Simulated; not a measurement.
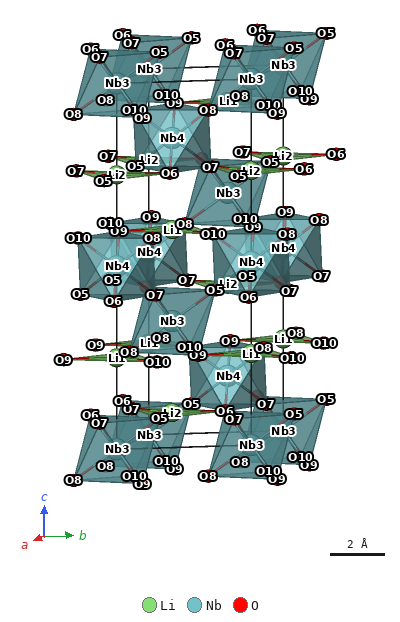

**Figure 1.** The structure as given in the input (polyhedral view of the cell 3 times as large as that of the calculation, set on its symmetry axes, seen slightly off an axis; polyhedra are completed across the faces of the cell; atoms are numbered from 1 in the order of the input).

**Two runs on LiNbO3**

System: LiNbO3 (R-3c, 10 atoms in the cell).
Method of run A: DFT PBE, scalar-relativistic, plane waves, PAW, no spin polarisation.

The structure derives from an entry of the Crystallography Open Database. Text and figures count atoms from 1; the logs count them from 0 in places.

**Input, run A**
```yaml
crystal:
  lattice:
    - [2.6448997443, 1.5270335794, 4.61617]
    - [-2.6448997443, 1.5270335794, 4.61617]
    - [0.0, -3.0540671587, 4.61617]
  atoms:
    - { symbol: Li, position: [0.25, 0.25, 0.25] }
    - { symbol: Li, position: [0.75, 0.75, 0.75] }
    - { symbol: Nb, position: [0.0, 0.0, 0.0] }
    - { symbol: Nb, position: [0.5, 0.5, 0.5] }
    - { symbol: O, position: [0.14355, 0.35645, 0.75] }
    - { symbol: O, position: [0.75, 0.14355, 0.35645] }
    - { symbol: O, position: [0.35645, 0.75, 0.14355] }
    - { symbol: O, position: [0.85645, 0.64355, 0.25] }
    - { symbol: O, position: [0.25, 0.85645, 0.64355] }
    - { symbol: O, position: [0.64355, 0.25, 0.85645] }
basis:
  ecutwfc: 420
kpoints:
  mp_grid: { grid: [6, 6, 6] }
hamiltonian:
  xc: pbe
scf:
  occupations: { method: gaussian, width: 0.02 }
output:
  forces: true
  stress: true
  eigenvalues: true
  write_density: true
  write_potential: true
  elf: true
  volumetric_format: npy
relax:
  adjacent_minimum: "off"
  f_tol: 0.005
  max_steps: 80
  cell: { stress_tol: 0.05 }
```

Launched with:
```bash
dft run input.yaml --threads 2 --pin off --max-ram 5120MiB --backend cpu --events-out ev --progress --plain --runs-dir out
```

Hardware: 2 threads of AMD EPYC (Zen 3), 32 GiB of memory available, shared host.

**Output, shortened to warnings, some set-up lines, iterations and results (run A)**
```
Basis set: ecut = 420 eV, 2193 PW (Γ), exchange–correlation on 80×80×80 points (8 copies of the dense FFT grid, shifted against one another)
Symmetry: 12 space group operations
k-points: 32 of 216
Initial density: superposition of atomic densities (neutral atoms: chi_scale 0, normalization atom), corrected by the library's trained network
[...]
SCF iter   1: F=—  HF=-12929.109612 eV  |F-HF|=—  |Δ(HF+E_count)|=         —  Δρ=1.27e-3  dr2=7.42e-4  ethr=1.77e-3  ⟨swp⟩=6.6  Hψ=5619  notcnv=0  defer=2
SCF iter   2: F=—  HF=-12929.110568 eV  |F-HF|=—  |Δ(HF+E_count)|=   9.55e-4  Δρ=6.87e-4  dr2=2.26e-4  ethr=1.09e-6  ⟨swp⟩=2.1  Hψ=2728  notcnv=0  defer=75
SCF iter   3: F=—  HF=-12929.111028 eV  |F-HF|=—  |Δ(HF+E_count)|=   4.60e-4  Δρ=3.96e-4  dr2=1.81e-4  ethr=3.32e-7  ⟨swp⟩=2.0  Hψ=2410  notcnv=0  defer=75
SCF iter   4: F=—  HF=-12929.111015 eV  |F-HF|=—  |Δ(HF+E_count)|=   1.29e-5  Δρ=7.30e-5  dr2=6.14e-6  ethr=2.66e-7  ⟨swp⟩=2.2  Hψ=1806  notcnv=0  defer=75
SCF iter   5: F=—  HF=-12929.111017 eV  |F-HF|=—  |Δ(HF+E_count)|=   2.54e-6  Δρ=2.32e-5  dr2=6.06e-7  ethr=9.04e-9  ⟨swp⟩=2.0  Hψ=1872  notcnv=0  defer=75
[... 55 lines ...]
SCF iter   3: F=—  HF=-12929.182777 eV  |F-HF|=—  |Δ(HF+E_count)|=   1.08e-8  Δρ=2.80e-6  dr2=3.51e-9  ethr=2.17e-11  ⟨swp⟩=1.9  Hψ=1464  notcnv=0
SCF iter   4: F=—  HF=-12929.182777 eV  |F-HF|=—  |Δ(HF+E_count)|=   3.05e-9  Δρ=4.04e-7  dr2=2.32e-10  ethr=5.16e-12  ⟨swp⟩=2.2  Hψ=2380  notcnv=0
SCF iter   5: F=-12929.182777 eV  HF=-12929.182777 eV  |F-HF|=0.00e0  |Δ(HF+E_count)|=  7.64e-11  Δρ=8.42e-8  dr2=7.39e-12  ethr=1.00e-12  ⟨swp⟩=6.0  Hψ=5640  notcnv=0
SCF 8 converged in 5 iterations: F = -12929.182777 eV  dr2 = 7.39e-12
relax step   8: F+E_penalty+E_count = -12929.18277683 eV  Δ(F+E_penalty+E_count) = +5.712e-4 eV  max|allowed force component| = 1.609e-4 eV/Å  Δτ_max = 0.0000 Å  P = -0.012 …
basis re-selected at this cell: Δ(F+E_penalty+E_count) = +5.712e-4 eV, ΔP = -0.006 GPa vs the last step (what re-selecting the basis moved, of the pressure what is left beyond the Pulay correction that the steps carried, after the strain that the cell walked since its last selection, with what the …
SCF converged after 5 iterations
Free energy (F): -12929.182777 eV
Harris-Foulkes:  -12929.182777 eV  (|F-HF|=0.00e0)
Internal energy: -12929.182777 eV  (E = F + TS)
E sigma→0 (E₀):  -12929.182777 eV
Fermi energy:    8.414829 eV
--- Per-component energies (eV) ---
  E_band       = -539.516336
  E_kinetic    = 1882.418193
  E_local      = -4331.932545  (includes V_loc(G=0)·N_el)
  E_nonlocal   = 448.272526
  E_hartree    = 1465.906804
  E_xc         = -817.013073
  E_vxc        = -1020.401251  (∫ρ·V_xc dr)
  E_paw        = -7133.207038  (= ΣΔE_a)
  E_vpaw       = -449.701428  (= ΣTr[D̂ρ^β])
  E_aug_tail   = 0.014547  (compensation charges beyond the density's cutoff)
  E_ewald      = -4443.642191
  E_smearing   = -0.000000  (= −TS)
  E_closure    = -0.000000  (closes the sum)
  Σ components = -12929.182777   (vs F -12929.182777, Δ=0.00e0)
--- Forces (eV/Å), atoms counted from 1 ---
  atom   1  Li     0.00000000     0.00000000     0.00000000
  atom   2  Li    -0.00000000    -0.00000000    -0.00000000
  atom   3  Nb     0.00000000     0.00000000     0.00000000
  atom   4  Nb    -0.00000000     0.00000000    -0.00000000
  atom   5  O      0.00016090     0.00000000    -0.00000000
  atom   6  O     -0.00008045     0.00013934    -0.00000000
  atom   7  O     -0.00008045    -0.00013934     0.00000000
  atom   8  O     -0.00016090     0.00000000     0.00000000
  atom   9  O      0.00008045    -0.00013934     0.00000000
  atom  10  O      0.00008045     0.00013934    -0.00000000
  max |Σ_I F_I| component: 6.36e-18 eV/Å
--- Stress (GPa, compression-positive) ---
       -0.013395      -0.000000      -0.000000
       -0.000000      -0.013395       0.000000
       -0.000000       0.000000      -0.009622
  P = ⅓ Tr σ = -0.0121 GPa (-0.121 kbar)
--- Relaxed structure (6 steps of the walk, 5 accepted, 2 SCFs on fresh bases) ---
  F+E_penalty+E_count = -12929.18277683 eV   max|allowed force component| = 1.609e-4 eV/Å   (the final SCF, on the basis selected at the relaxed cell)
  cell:  # Å, volume = 108.6386 Å³
[...]
```

The input of run B differs as follows (lines with − go, lines with + come):
```diff
+  hubbard: { sites: [{ species: Nb, l: d, u_eff: 2.0 }], double_counting: fll }
+  mixing: { preconditioner: kerker }
-  write_density: true
-  write_potential: true
-  elf: true
-  volumetric_format: npy
```

How does run B compare with run A?

The total energies belong to different models, so their difference says nothing on which is more stable or more accurate. The gap on the mesh goes from 2.51 to 2.69 eV. The SCF takes 48 iterations over all geometry steps against 49. On the same kind of shared host run B took about 1.5 times as long. The two runs start from different initial densities, which also moves the count.

**Output, shortened to warnings, some set-up lines, iterations and results (run B)**
```
Basis set: ecut = 420 eV, 2193 PW (Γ), exchange–correlation on 80×80×80 points (8 copies of the dense FFT grid, shifted against one another)
Symmetry: 12 space group operations
k-points: 32 of 216
Initial density: superposition of atomic densities (chi_scale 0.1, normalization cell, long waves of neutral atoms under a Hubbard term (reshape's long-wave potential 0.00 eV rms, cloud 2.30 Å wide))
[...]
SCF iter   1: F=—  HF=-12926.787443 eV  |F-HF|=—  |Δ(HF+E_count)|=         —  Δρ=9.56e-2  dr2=1.11e1  ethr=3.10e-3  ⟨swp⟩=6.2  Hψ=5480  notcnv=0
SCF iter   2: F=—  HF=-12924.870757 eV  |F-HF|=—  |Δ(HF+E_count)|=    1.92e0  Δρ=4.18e-2  dr2=8.84e-1  ethr=3.10e-3  ⟨swp⟩=2.2  Hψ=2648  notcnv=0  defer=110
SCF iter   3: F=—  HF=-12924.852878 eV  |F-HF|=—  |Δ(HF+E_count)|=   1.79e-2  Δρ=2.10e-2  dr2=2.95e-1  ethr=1.30e-3  ⟨swp⟩=2.0  Hψ=1501  notcnv=0  defer=110
SCF iter   4: F=—  HF=-12924.878144 eV  |F-HF|=—  |Δ(HF+E_count)|=   2.53e-2  Δρ=2.46e-3  dr2=6.18e-3  ethr=4.33e-4  ⟨swp⟩=2.0  Hψ=2084  notcnv=0  defer=110
SCF iter   5: F=—  HF=-12924.883835 eV  |F-HF|=—  |Δ(HF+E_count)|=   5.69e-3  Δρ=6.48e-4  dr2=5.59e-4  ethr=9.09e-6  ⟨swp⟩=2.0  Hψ=2532  notcnv=0  defer=110
[... 54 lines ...]
SCF iter   3: F=—  HF=-12924.965348 eV  |F-HF|=—  |Δ(HF+E_count)|=   1.45e-8  Δρ=1.98e-6  dr2=3.98e-9  ethr=1.67e-11  ⟨swp⟩=2.1  Hψ=1982  notcnv=0
SCF iter   4: F=—  HF=-12924.965348 eV  |F-HF|=—  |Δ(HF+E_count)|=  5.71e-10  Δρ=6.47e-7  dr2=5.78e-10  ethr=5.86e-12  ⟨swp⟩=2.6  Hψ=2287  notcnv=0
SCF iter   5: F=-12924.965348 eV  HF=-12924.965348 eV  |F-HF|=2.36e-11  |Δ(HF+E_count)|=  1.09e-10  Δρ=1.65e-7  dr2=4.67e-11  ethr=1.00e-12  ⟨swp⟩=2.8  Hψ=5139  notcnv=0
SCF 8 converged in 5 iterations: F = -12924.965348 eV  dr2 = 4.67e-11
relax step   8: F+E_penalty+E_count = -12924.96534769 eV  Δ(F+E_penalty+E_count) = +4.522e-4 eV  max|allowed force component| = 3.246e-4 eV/Å  Δτ_max = 0.0000 Å  P = -0.011 …
basis re-selected at this cell: Δ(F+E_penalty+E_count) = +4.522e-4 eV, ΔP = -0.004 GPa vs the last step (what re-selecting the basis moved, of the pressure what is left beyond the Pulay correction that the steps carried, after the strain that the cell walked since its last selection, with what the …
SCF converged after 5 iterations
Free energy (F): -12924.965348 eV
Harris-Foulkes:  -12924.965348 eV  (|F-HF|=2.36e-11)
Internal energy: -12924.965348 eV  (E = F + TS)
E sigma→0 (E₀):  -12924.965348 eV
Fermi energy:    8.586091 eV
--- Per-component energies (eV) ---
  E_band       = -539.313777
  E_kinetic    = 1882.347293
  E_local      = -4325.196673  (includes V_loc(G=0)·N_el)
  E_nonlocal   = 447.218966
  E_hartree    = 1462.021902
  E_xc         = -817.160515
  E_vxc        = -1020.553625  (∫ρ·V_xc dr)
  E_hubbard    = 4.179847  (on-site DFT+U / exact-exchange correction)
  E_vhub       = 2.321373  (the Hubbard potential's part of the band-sum identity)
  E_paw        = -7133.061909  (= ΣΔE_a)
  E_vpaw       = -449.509670  (= ΣTr[D̂ρ^β])
  E_aug_tail   = 0.014597  (compensation charges beyond the density's cutoff)
  E_ewald      = -4445.328856
  E_smearing   = -0.000000  (= −TS)
  E_closure    = -0.000000  (closes the sum)
  Σ components = -12924.965348   (vs F -12924.965348, Δ=0.00e0)
--- Forces (eV/Å), atoms counted from 1 ---
  atom   1  Li     0.00000000     0.00000000     0.00000000
  atom   2  Li    -0.00000000     0.00000000     0.00000000
  atom   3  Nb    -0.00000000     0.00000000     0.00000000
  atom   4  Nb     0.00000000     0.00000000     0.00000000
  atom   5  O      0.00032458    -0.00000000     0.00000000
  atom   6  O     -0.00016229     0.00028109    -0.00000000
  atom   7  O     -0.00016229    -0.00028109     0.00000000
  atom   8  O     -0.00032458     0.00000000     0.00000000
  atom   9  O      0.00016229    -0.00028109     0.00000000
  atom  10  O      0.00016229     0.00028109    -0.00000000
  max |Σ_I F_I| component: 5.78e-18 eV/Å
--- Stress (GPa, compression-positive) ---
       -0.009520      -0.000000       0.000000
        0.000000      -0.009520      -0.000000
        0.000000      -0.000000      -0.013078
  P = ⅓ Tr σ = -0.0107 GPa (-0.107 kbar)
Occupation matrices written to [file]
--- Relaxed structure (6 steps of the walk, 6 accepted, 2 SCFs on fresh bases) ---
[...]
```

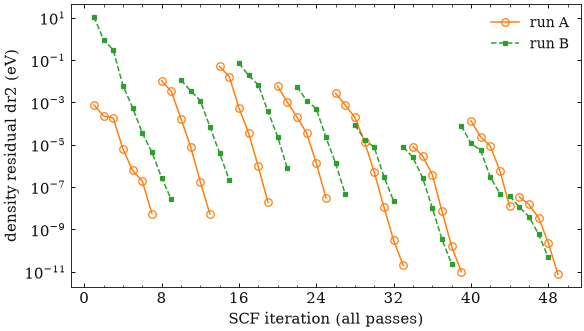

**Figure 2.** Convergence of the two runs: density residual dr2 against the SCF iteration. A break in a curve parts two SCF passes. Run A takes 49 iterations in all, and run B takes 48.

**The two runs side by side**

```csv
quantity,run A,run B
outcome,converged,converged
free energy per atom (eV),−1292.9183,−1292.4965
gap on the mesh (eV),2.51,2.69
pressure (GPa),−0.01,−0.01
volume per atom (Å³),10.86,10.87
largest force (eV/Å),0.000,0.000
SCF iterations,49,48
irreducible k-points,32,32
wall time (shared host),36 s,55 s
```
